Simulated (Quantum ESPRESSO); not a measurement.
**Projected density-of-states run of CoO (part 1 of 2)**

The run: projected density-of-states run of CoO (R3m, 2 atoms in the cell). Method and program: Kohn-Sham DFT of a periodic cell, PBEsol, DFT+U, GBRV 1.5 PBEsol, spin-polarised (Quantum ESPRESSO 7.5).

The structure derives from a Materials Project entry.

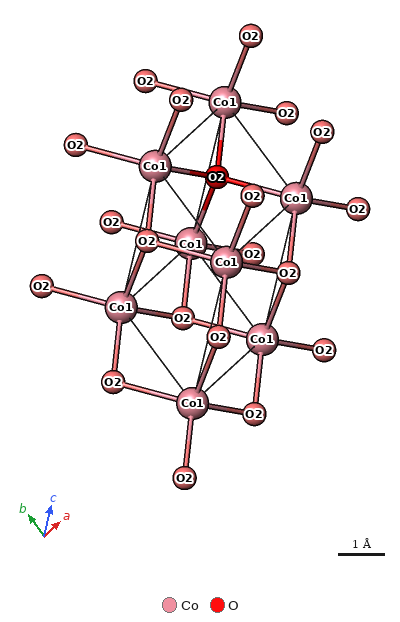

*The structure as given in the input (ball-and-stick view of the cell of the calculation, seen at an oblique angle; neighbours outside the cell are drawn fainter; atoms are numbered from 1 in the order of the input). An atom can appear more than once, as a periodic image.*

**Summary**

| quantity | value |
| --- | --- |
| outcome | converged |
| space group (tolerance 0.01 Å) | R3m (160) |
| electrons treated | 23 |
| free energy | −4494.3774 eV |
| Fermi energy | 10.661 eV |
| gap on the k-point mesh | 0.45 eV |
| net moment of the cell | 3.00 μB |
| integrated absolute moment | 3.01 μB |
| pressure | 10.94 GPa |
| largest force (length of the vector) | 0.447 eV/Å |
| hardware | 2 threads of AMD EPYC (Zen 5), 16 GiB of memory available, shared host |
| wall time | 16 s (CPU time 25 s) |
| peak memory | 0.26 GiB |

Points of doubt noted for this run: coarse mesh.

**The input**
```
&CONTROL
  calculation = 'scf'
  prefix = 'pwscf'
  outdir = './tmp'
  pseudo_dir = './pseudo'
  tprnfor = .true.
  tstress = .true.
  disk_io = 'low'
/
&SYSTEM
  ibrav = 0
  celldm(1) = 8
  nat = 2
  ntyp = 2
  ecutwfc = 56
  ecutrho = 448
  nbnd = 21
  occupations = 'smearing'
  smearing = 'fd'
  degauss = 0.00367493
  nspin = 2
  starting_magnetization(1) = 0.1176
  starting_magnetization(2) = 0
/
&ELECTRONS
  conv_thr = 4d-10
  electron_maxstep = 120
  mixing_beta = 0.3
/
ATOMIC_SPECIES
Co    58.9332 co_pbesol_v1.2.uspp.F.UPF
O     15.9990 o_pbesol_v1.2.uspp.F.UPF
CELL_PARAMETERS alat
  0.3784695865318   0.2185095176627   0.6062408861864
 -0.3784695865318   0.2185095176627   0.6062408861864
  0.0000000000000  -0.4370190353254   0.6062408861864
ATOMIC_POSITIONS crystal
Co     0.9989783200    0.9989783200    0.9989783200
O      0.7510210300    0.7510210300    0.7510210300
K_POINTS automatic
4 4 4 0 0 0
HUBBARD {ortho-atomic}
U Co-3d 5.3
```

**File pp_density.in**
```
&INPUTPP
  prefix = 'pwscf'
  outdir = './tmp'
  filplot = 'density.dat'
  plot_num = 0
/
&PLOT
  nfile = 1
  filepp(1) = 'density.dat'
  iflag = 3
  output_format = 6
  fileout = 'density.cube'
/
```

**File pp_potential.in**
```
&INPUTPP
  prefix = 'pwscf'
  outdir = './tmp'
  filplot = 'potential.dat'
  plot_num = 11
/
&PLOT
  nfile = 1
  filepp(1) = 'potential.dat'
  iflag = 3
  output_format = 6
  fileout = 'potential.cube'
/
```

**File pp_spin.in**
```
&INPUTPP
  prefix = 'pwscf'
  outdir = './tmp'
  filplot = 'spin.dat'
  plot_num = 6
/
&PLOT
  nfile = 1
  filepp(1) = 'spin.dat'
  iflag = 3
  output_format = 6
  fileout = 'spin.cube'
/
```

**File nscf.in**
```
&CONTROL
  calculation = 'nscf'
  prefix = 'pwscf'
  outdir = './tmp'
  pseudo_dir = './pseudo'
  disk_io = 'low'
/
&SYSTEM
  ibrav = 0
  celldm(1) = 8
  nat = 2
  ntyp = 2
  ecutwfc = 56
  ecutrho = 448
  nbnd = 21
  occupations = 'tetrahedra_opt'
  nspin = 2
  starting_magnetization(1) = 0.1176
  starting_magnetization(2) = 0
/
&ELECTRONS
  conv_thr = 1d-08
  electron_maxstep = 120
  mixing_beta = 0.3
  startingwfc = 'random'
/
ATOMIC_SPECIES
Co    58.9332 co_pbesol_v1.2.uspp.F.UPF
O     15.9990 o_pbesol_v1.2.uspp.F.UPF
CELL_PARAMETERS alat
  0.3784695865318   0.2185095176627   0.6062408861864
 -0.3784695865318   0.2185095176627   0.6062408861864
  0.0000000000000  -0.4370190353254   0.6062408861864
ATOMIC_POSITIONS crystal
Co     0.9989783200    0.9989783200    0.9989783200
O      0.7510210300    0.7510210300    0.7510210300
K_POINTS automatic
6 6 6 0 0 0
HUBBARD {ortho-atomic}
U Co-3d 5.3
```

**File projwfc.in**
```
&PROJWFC
  prefix = 'pwscf'
  outdir = './tmp'
  filpdos = 'p'
  Emin = -4
  Emax = 21
  DeltaE = 0.05
/
```

Command:
```bash
OMP_NUM_THREADS=1 mpirun -n 2 pw.x -nk 2 -in pw.in > pw.out
OMP_NUM_THREADS=1 mpirun -n 1 pp.x -in pp_density.in > pp_density.out
OMP_NUM_THREADS=1 mpirun -n 1 pp.x -in pp_potential.in > pp_potential.out
OMP_NUM_THREADS=1 mpirun -n 1 pp.x -in pp_spin.in > pp_spin.out
OMP_NUM_THREADS=1 mpirun -n 2 pw.x -nk 2 -in nscf.in > nscf.out
OMP_NUM_THREADS=1 mpirun -n 1 projwfc.x -in projwfc.in > projwfc.out
```

**Log**
```
This program is part of the open-source Quantum ESPRESSO suite
     for quantum simulation of materials; please cite
         "P. Giannozzi et al., J. Phys.:Condens. Matter 21 395502 (2009);
         "P. Giannozzi et al., J. Phys.:Condens. Matter 29 465901 (2017);
         "P. Giannozzi et al., J. Chem. Phys. 152 154105 (2020);
          URL
     in publications or presentations arising from this work. More details at

     Message from routine setup:
     using ibrav=0 with symmetry is DISCOURAGED, use correct ibrav instead

     K-points division:     npool     =       2
     Subspace diagonalization in iterative solution of the eigenvalue problem:
     a serial algorithm will be used

     G-vector sticks info
     --------------------
     sticks:   dense  smooth     PW     G-vecs:    dense   smooth      PW
     Sum        1119     559    177                24669     8735    1555

     Using Slab Decomposition

     bravais-lattice index     =            0
     lattice parameter (alat)  =       8.0000  a.u.
     unit-cell volume          =     154.0167 (a.u.)^3
     number of atoms/cell      =            2
     number of atomic types    =            2
     number of electrons       =        23.00
     number of Kohn-Sham states=           21
     kinetic-energy cutoff     =      56.0000  Ry
     charge density cutoff     =     448.0000  Ry
     scf convergence threshold =      4.0E-10
     mixing beta               =       0.3000
     number of iterations used =            8  plain     mixing
     Exchange-correlation= SLA  PW   PSX  PSC
                           (   1   4  10   8   0   0   0)
     Hubbard projectors: ortho-atomic
     Hubbard parameters of DFT+U (Dudarev formulation) in eV:
     U(Co-3d) =  5.3000

     Internal variables: lda_plus_u =T, lda_plus_u_kind = 0

     Internal variables: orbital_resolved =F, hub_pot_fix =F, apply_U = F

     celldm(1)=   8.000000  celldm(2)=   0.000000  celldm(3)=   0.000000
     celldm(4)=   0.000000  celldm(5)=   0.000000  celldm(6)=   0.000000

     crystal axes: (cart. coord. in units of alat)
               a(1) = (   0.378470   0.218510   0.606241 )
               a(2) = (  -0.378470   0.218510   0.606241 )
               a(3) = (   0.000000  -0.437019   0.606241 )

     reciprocal axes: (cart. coord. in units 2 pi/alat)
               b(1) = (  1.321110  0.762743  0.549836 )
               b(2) = ( -1.321110  0.762743  0.549836 )
               b(3) = (  0.000000 -1.525487  0.549836 )

     PseudoPot. # 1 for Co read from file:
     co_pbesol_v1.2.uspp.F.UPF
     Pseudo is Ultrasoft + core correction, Zval = 17.0
     Generated by new atomic code, or converted to UPF format
     Using radial grid of  863 points,  6 beta functions with:
                l(1) =   0
                l(2) =   0
                l(3) =   1
                l(4) =   1
                l(5) =   2
                l(6) =   2
     Q(r) pseudized with  8 coefficients,  rinner =    1.200   1.200   1.200
                                                       1.200   1.200

     PseudoPot. # 2 for O  read from file:
     o_pbesol_v1.2.uspp.F.UPF
     Pseudo is Ultrasoft + core correction, Zval =  6.0
     Generated by new atomic code, or converted to UPF format
     Using radial grid of  737 points,  5 beta functions with:
                l(1) =   0
                l(2) =   0
                l(3) =   1
                l(4) =   1
                l(5) =   2
     Q(r) pseudized with  8 coefficients,  rinner =    0.900   0.900   0.900
                                                       0.900   0.900

     atomic species   valence    mass     pseudopotential
     Co               17.00    58.93320     Co( 1.00)
     O                 6.00    15.99900     O ( 1.00)

     Starting magnetic structure
     atomic species   magnetization
     Co              0.118
     O               0.000

      6 Sym. Ops. (no inversion) found

   Cartesian axes

     site n.     atom                  positions (alat units)
         1        Co     tau(   1) = (   0.0000000   0.0000000   1.8168645  )
         2        O      tau(   2) = (   0.0000000   0.0000000   1.3658990  )

     number of k points=    13  Fermi-Dirac smearing, width (Ry)=  0.0037
                       cart. coord. in units 2pi/alat
        k(    1) = (   0.0000000   0.0000000   0.0000000), wk =   0.0156250
        k(    2) = (   0.0000000  -0.3813716   0.1374591), wk =   0.0937500
        k(    3) = (  -0.0000000   0.7627433  -0.2749182), wk =   0.0468750
        k(    4) = (  -0.3302775  -0.1906858   0.2749182), wk =   0.0937500
        k(    5) = (  -0.3302775   0.9534291  -0.1374591), wk =   0.1875000
        k(    6) = (  -0.3302775   0.5720575   0.0000000), wk =   0.0937500
        k(    7) = (   0.6605551   0.3813716  -0.5498364), wk =   0.0468750
        k(    8) = (   0.0000000   0.0000000   0.4123773), wk =   0.0312500
        k(    9) = (  -0.0000000   1.1441149   0.0000000), wk =   0.0937500
        k(   10) = (  -0.0000000   0.7627433   0.1374591), wk =   0.0937500
        k(   11) = (   0.9908326   0.5720575  -0.4123773), wk =   0.0937500
        k(   12) = (   0.9908326   0.1906858  -0.2749182), wk =   0.0937500
        k(   13) = (  -0.0000000   0.0000000  -0.8247547), wk =   0.0156250

     Dense  grid:    24669 G-vectors     FFT dimensions: (  45,  45,  45)

     Smooth grid:     8735 G-vectors     FFT dimensions: (  30,  30,  30)

     Check: negative core charge=   -0.000023
     Generating pointlists ...
     new r_m :   0.1860 (alat units)  1.4882 (a.u.) for type    1
     new r_m :   0.1860 (alat units)  1.4882 (a.u.) for type    2

     Initial potential from superposition of free atoms

     starting charge      22.0000, renormalised to      23.0000

     STARTING HUBBARD OCCUPATIONS:

     =================== HUBBARD OCCUPATIONS ===================
     ------------------------ ATOM    1 ------------------------
     Tr[ns(  1)] (up, down, total) =   5.00000  2.00000  7.00000
     Atomic magnetic moment for atom   1 =   3.00000
     SPIN  1
     eigenvalues:
       1.000  1.000  1.000  1.000  1.000
     eigenvectors (columns):
       1.000  0.000  0.000  0.000  0.000
       0.000  1.000  0.000  0.000  0.000
       0.000  0.000  1.000  0.000  0.000
       0.000  0.000  0.000  1.000  0.000
       0.000  0.000  0.000  0.000  1.000
     occupation matrix ns (before diag.):
       1.000  0.000  0.000  0.000  0.000
       0.000  1.000  0.000  0.000  0.000
       0.000  0.000  1.000  0.000  0.000
       0.000  0.000  0.000  1.000  0.000
       0.000  0.000  0.000  0.000  1.000
     SPIN  2
     eigenvalues:
       0.400  0.400  0.400  0.400  0.400
     eigenvectors (columns):
       1.000  0.000  0.000  0.000  0.000
       0.000  1.000  0.000  0.000  0.000
       0.000  0.000  1.000  0.000  0.000
       0.000  0.000  0.000  1.000  0.000
       0.000  0.000  0.000  0.000  1.000
     occupation matrix ns (before diag.):
       0.400  0.000  0.000  0.000  0.000
       0.000  0.400  0.000  0.000  0.000
       0.000  0.000  0.400  0.000  0.000
       0.000  0.000  0.000  0.400  0.000
       0.000  0.000  0.000  0.000  0.400

     Number of occupied Hubbard levels =    7.0000

     Atomic wfc used for Hubbard projectors are orthogonalized

     Starting wfcs are   17 randomized atomic wfcs +    4 random wfcs

     Self-consistent Calculation

     iteration #  1     ecut=    56.00 Ry     beta= 0.30
     Davidson diagonalization with overlap
     ethr =  1.00E-02,  avg # of iterations =  5.3

     =================== HUBBARD OCCUPATIONS ===================
     ------------------------ ATOM    1 ------------------------
     Tr[ns(  1)] (up, down, total) =   4.54298  0.79312  5.33610
     Atomic magnetic moment for atom   1 =   3.74986
     SPIN  1
     eigenvalues:
       0.885  0.898  0.898  0.931  0.931
     eigenvectors (columns):
      -1.000  0.000  0.000 -0.000  0.000
       0.000 -0.180 -0.523 -0.760 -0.342
      -0.000 -0.523  0.180 -0.342  0.760
       0.000  0.788 -0.271 -0.227  0.504
       0.000  0.271  0.788 -0.504 -0.227
     occupation matrix ns (before diag.):
       0.885  0.000  0.000  0.000  0.000
       0.000  0.921  0.000 -0.000  0.015
       0.000  0.000  0.921  0.015  0.000
       0.000 -0.000  0.015  0.908 -0.000
       0.000  0.015  0.000 -0.000  0.908
     SPIN  2
     eigenvalues:
       0.142  0.142  0.151  0.179  0.179
     eigenvectors (columns):
       0.000  0.000  1.000 -0.000 -0.000
       0.231  0.559 -0.000 -0.665  0.438
       0.559 -0.231 -0.000 -0.438 -0.665
      -0.736  0.304  0.000 -0.333 -0.505
      -0.304 -0.736  0.000 -0.505  0.333
     occupation matrix ns (before diag.):
       0.151  0.000  0.000  0.000  0.000
       0.000  0.165  0.000 -0.000  0.018
       0.000  0.000  0.165  0.018  0.000
       0.000 -0.000  0.018  0.156 -0.000
       0.000  0.018  0.000 -0.000  0.156

     Number of occupied Hubbard levels =    5.3361

     total energy              =    -328.25781689 Ry
     estimated scf accuracy    <       6.91604622 Ry

     total magnetization       =     3.71 Bohr mag/cell
     absolute magnetization    =     3.83 Bohr mag/cell

     iteration #  2     ecut=    56.00 Ry     beta= 0.30
     Davidson diagonalization with overlap
     ethr =  1.00E-02,  avg # of iterations =  2.1

     total energy              =    -329.38140085 Ry
     estimated scf accuracy    <       5.10690701 Ry

     total magnetization       =     1.36 Bohr mag/cell
     absolute magnetization    =     1.37 Bohr mag/cell

     iteration #  3     ecut=    56.00 Ry     beta= 0.30
     Davidson diagonalization with overlap
     ethr =  1.00E-02,  avg # of iterations =  1.0

     total energy              =    -330.16386754 Ry
     estimated scf accuracy    <       0.22131754 Ry

     total magnetization       =     3.03 Bohr mag/cell
     absolute magnetization    =     3.10 Bohr mag/cell

     iteration #  4     ecut=    56.00 Ry     beta= 0.30
     Davidson diagonalization with overlap
     ethr =  9.62E-04,  avg # of iterations =  1.2

     total energy              =    -330.19848681 Ry
     estimated scf accuracy    <       0.10053231 Ry

     total magnetization       =     3.03 Bohr mag/cell
     absolute magnetization    =     3.05 Bohr mag/cell

     iteration #  5     ecut=    56.00 Ry     beta= 0.30
     Davidson diagonalization with overlap
     ethr =  4.37E-04,  avg # of iterations =  1.0

     total energy              =    -330.26764683 Ry
     estimated scf accuracy    <       0.08992841 Ry

     total magnetization       =     3.03 Bohr mag/cell
     absolute magnetization    =     3.04 Bohr mag/cell

     iteration #  6     ecut=    56.00 Ry     beta= 0.30
     Davidson diagonalization with overlap
     ethr =  3.91E-04,  avg # of iterations =  1.0

     total energy              =    -330.32137461 Ry
     estimated scf accuracy    <       0.05304091 Ry

     total magnetization       =     3.00 Bohr mag/cell
     absolute magnetization    =     3.01 Bohr mag/cell

     iteration #  7     ecut=    56.00 Ry     beta= 0.30
     Davidson diagonalization with overlap
     ethr =  2.31E-04,  avg # of iterations =  1.0

     total energy              =    -330.32713974 Ry
     estimated scf accuracy    <       0.02363433 Ry

     total magnetization       =     3.00 Bohr mag/cell
     absolute magnetization    =     3.01 Bohr mag/cell

     iteration #  8     ecut=    56.00 Ry     beta= 0.30
     Davidson diagonalization with overlap
     ethr =  1.03E-04,  avg # of iterations =  1.0

     total energy              =    -330.32986311 Ry
     estimated scf accuracy    <       0.00476759 Ry

     total magnetization       =     3.00 Bohr mag/cell
     absolute magnetization    =     3.01 Bohr mag/cell

     iteration #  9     ecut=    56.00 Ry     beta= 0.30
     Davidson diagonalization with overlap
     ethr =  2.07E-05,  avg # of iterations =  2.1

     total energy              =    -330.33026063 Ry
     estimated scf accuracy    <       0.00029439 Ry

     total magnetization       =     3.00 Bohr mag/cell
     absolute magnetization    =     3.01 Bohr mag/cell

     iteration # 10     ecut=    56.00 Ry     beta= 0.30
     Davidson diagonalization with overlap
     ethr =  1.28E-06,  avg # of iterations =  2.7

     total energy              =    -330.33053669 Ry
     estimated scf accuracy    <       0.00034662 Ry

     total magnetization       =     3.00 Bohr mag/cell
     absolute magnetization    =     3.01 Bohr mag/cell

     iteration # 11     ecut=    56.00 Ry     beta= 0.30
     Davidson diagonalization with overlap
     ethr =  1.28E-06,  avg # of iterations =  1.0

     total energy              =    -330.33059142 Ry
     estimated scf accuracy    <       0.00011151 Ry

     total magnetization       =     3.00 Bohr mag/cell
     absolute magnetization    =     3.01 Bohr mag/cell

     iteration # 12     ecut=    56.00 Ry     beta= 0.30
     Davidson diagonalization with overlap
     ethr =  4.85E-07,  avg # of iterations =  1.0

     total energy              =    -330.33062926 Ry
     estimated scf accuracy    <       0.00001678 Ry

     total magnetization       =     3.00 Bohr mag/cell
     absolute magnetization    =     3.01 Bohr mag/cell

     iteration # 13     ecut=    56.00 Ry     beta= 0.30
     Davidson diagonalization with overlap
     ethr =  7.30E-08,  avg # of iterations =  1.2

     total energy              =    -330.33063596 Ry
     estimated scf accuracy    <       0.00000556 Ry

     total magnetization       =     3.00 Bohr mag/cell
     absolute magnetization    =     3.01 Bohr mag/cell

     iteration # 14     ecut=    56.00 Ry     beta= 0.30
     Davidson diagonalization with overlap
     ethr =  2.42E-08,  avg # of iterations =  1.2

     total energy              =    -330.33063556 Ry
     estimated scf accuracy    <       0.00001080 Ry

     total magnetization       =     3.00 Bohr mag/cell
     absolute magnetization    =     3.01 Bohr mag/cell

     iteration # 15     ecut=    56.00 Ry     beta= 0.30
     Davidson diagonalization with overlap
     ethr =  2.42E-08,  avg # of iterations =  1.7

     total energy              =    -330.33064453 Ry
     estimated scf accuracy    <       0.00000043 Ry

     total magnetization       =     3.00 Bohr mag/cell
     absolute magnetization    =     3.01 Bohr mag/cell

     iteration # 16     ecut=    56.00 Ry     beta= 0.30
     Davidson diagonalization with overlap
     ethr =  1.86E-09,  avg # of iterations =  2.0

     total energy              =    -330.33064457 Ry
     estimated scf accuracy    <       0.00000004 Ry

     total magnetization       =     3.00 Bohr mag/cell
     absolute magnetization    =     3.01 Bohr mag/cell

     iteration # 17     ecut=    56.00 Ry     beta= 0.30
     Davidson diagonalization with overlap
     ethr =  1.91E-10,  avg # of iterations =  1.9

     total energy              =    -330.33064472 Ry
     estimated scf accuracy    <          5.2E-09 Ry

     total magnetization       =     3.00 Bohr mag/cell
     absolute magnetization    =     3.01 Bohr mag/cell

     iteration # 18     ecut=    56.00 Ry     beta= 0.30
     Davidson diagonalization with overlap
     ethr =  2.27E-11,  avg # of iterations =  1.7

     total energy              =    -330.33064473 Ry
     estimated scf accuracy    <          4.4E-10 Ry

     total magnetization       =     3.00 Bohr mag/cell
     absolute magnetization    =     3.01 Bohr mag/cell

     iteration # 19     ecut=    56.00 Ry     beta= 0.30
     Davidson diagonalization with overlap
     ethr =  1.90E-12,  avg # of iterations =  2.0

     Magnetic moment per site  (integrated on atomic sphere of radius R)
     atom   1 (R=0.186)  charge= 14.0916  magn=  2.4789
     atom   2 (R=0.186)  charge=  5.3063  magn=  0.1740

     End of self-consistent calculation
```
